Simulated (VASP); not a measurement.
The VASP input:

POSCAR:
```
TaS2
1.0
    1.6688130158      0.9634896439      6.3284135830
   -1.6688130158      0.9634896439      6.3284135830
    0.0000000000     -1.9269792878      6.3284135830
Ta S
1 2
Direct
    0.1667489900      0.1667489900      0.1667489900
    0.4184459300      0.4184459300      0.4184459300
    0.5818050800      0.5818050800      0.5818050800
```

INCAR.step1:
```
PREC = Accurate
ENCUT = 520
EDIFF = 1E-6
ISMEAR = 0
SIGMA = 0.02
LREAL = F
LASPH = T
NELM = 100
ALGO = Fast
ISIF = 2
LWAVE = F
LCHARG = T
LMAXMIX = 4
GGA = PE
```

KPOINTS.step1:
```
regular mesh
0
Gamma
  9 9 9
```

INCAR.step2:
```
PREC = Accurate
ENCUT = 520
EDIFF = 1E-6
ISMEAR = -5
SIGMA = 0.02
LREAL = F
LASPH = T
NELM = 100
ALGO = Fast
ISIF = 2
LWAVE = F
LCHARG = F
LMAXMIX = 4
GGA = PE
LORBIT = 11
NEDOS = 2001
ICHARG = 11
```

KPOINTS.step2:
```
regular mesh
0
Gamma
  14 14 14
```

System: TaS₂, space group R3m (No. 160), 3 atoms in the primitive cell.

VASP 6.6.1; PBE, VASP PAW PBE potentials, release 64 (Ta_pv, S), no spin polarisation, no spin-orbit coupling, 9×9×9 k mesh in the self-consistent step, 520 eV cutoff, Gaussian smearing of 0.02 eV.

Predict the main features of the density of states.

It is a metal. The density of states is about 2.6 per eV and cell at the Fermi level (mean within 0.1 eV) and changes fast nearby: within 0.3 eV it runs from 1.2 to 3.8 per eV and cell. By projected weight, the states within 0.3 eV of the Fermi level are Ta d (76 %) and S p (20 %). The tallest peak in the window is at −2.9 eV; by projected weight it is S p (65 %) and Ta d (31 %).

The density of states was taken on a 14×14×14 mesh with the tetrahedron method. An odd number of electrons without spin polarisation forces a metal. Spin-orbit coupling is left out, which matters for Ta. Most measured crystals of this composition in the Crystallography Open Database have another space group (No. 194).

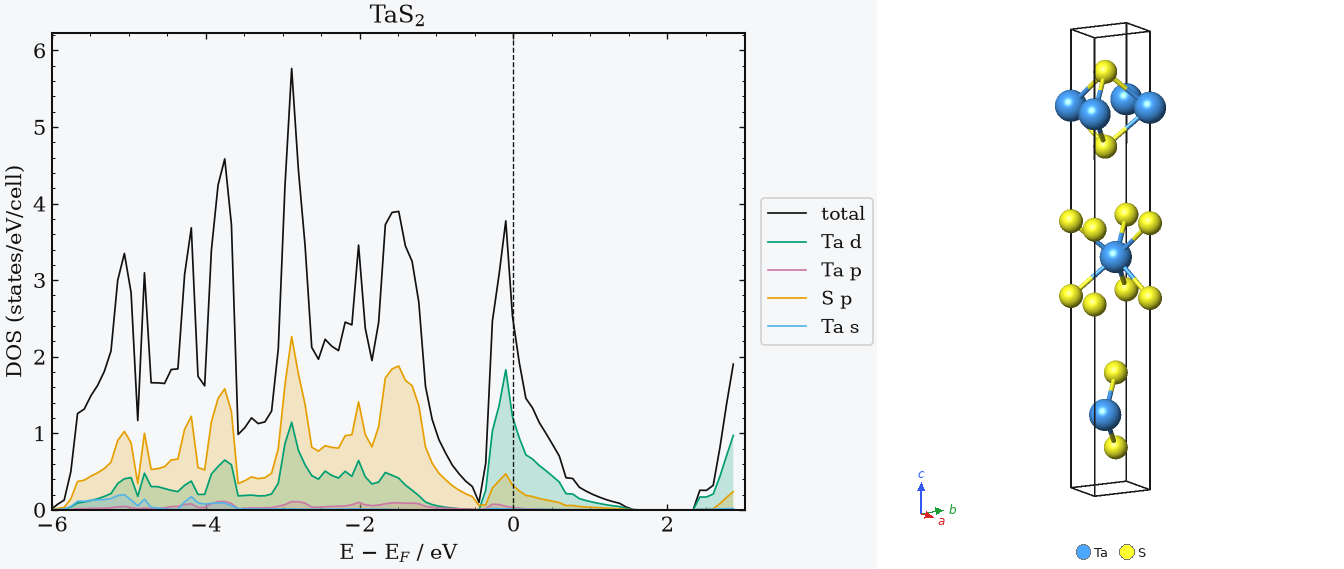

Density of states, beside the structure. Energies are counted from the Fermi level. The partial curves are projected inside the PAW spheres; the rest of the total lies in parts that aren't drawn and between the spheres.

Cost: the VASP run behind this (3 atoms in its input) took 7.9 min on one MPI rank of Intel Xeon Platinum 8488C (Sapphire Rapids). Command: `mpirun -np 1 vasp_std > vasp.out`. The host was shared, so the time is rough.
